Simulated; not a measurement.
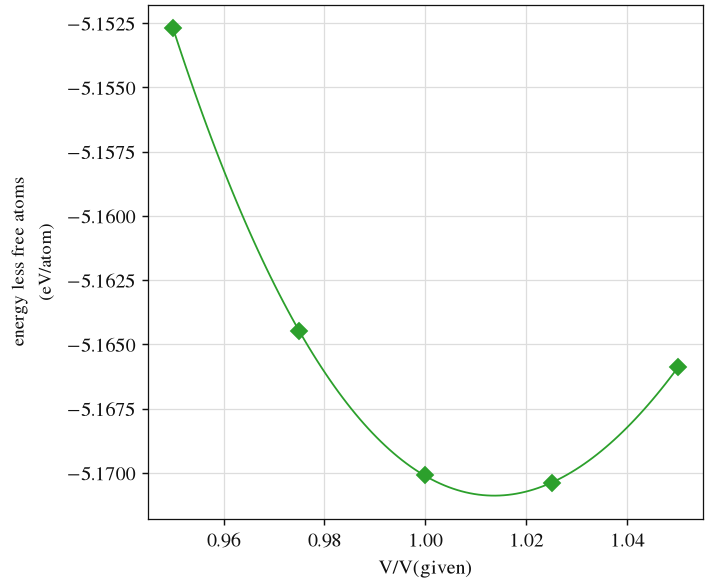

The plot gives the computed energy less free atoms against V/V(given).

Calculation: periodic Kohn-Sham DFT of a crystal at fixed atoms, scaled to the stated factor times the given cell; pressure positive in compression, energy less spherical unpolarised free atoms. Level: PBE.

For which of these solids was it computed?
A. TePt, F-43m (No. 216), 27.4 Å³/atom
B. CaS, Fm-3m (No. 225), 23.0 Å³/atom
C. LiPt, P-6m2 (No. 187), 13.6 Å³/atom

B, CaS: energy less free atoms from −5.1704 eV/atom to −5.1527 eV/atom, V0 23.29 Å³/atom, B0 56.7 GPa. The others give: LiPt, energy less free atoms from −4.6197 eV/atom to −4.5756 eV/atom, V0 13.98 Å³/atom, B0 121 GPa; TePt, energy less free atoms from −4.7153 eV/atom to −4.6861 eV/atom, V0 27.43 Å³/atom, B0 84.2 GPa.

For LiPt, limits of the calculation: no spin-orbit coupling on heavy atoms; the atomic fractions, and in a volume scan the shape, are frozen while scaling, which makes layered, chain and framework solids too stiff.

For TePt, limits of the calculation: no spin-orbit coupling on heavy atoms.

Cost: 15 timed runs behind this (inputs of 2 atoms) took 2.4 s to 2.6 min of wall time each (median 32 s), on one thread of Arm Neoverse N1 or Intel Xeon Platinum 8488C (Sapphire Rapids), where recorded. Some hosts were shared, so the times are rough. The program was a development build.
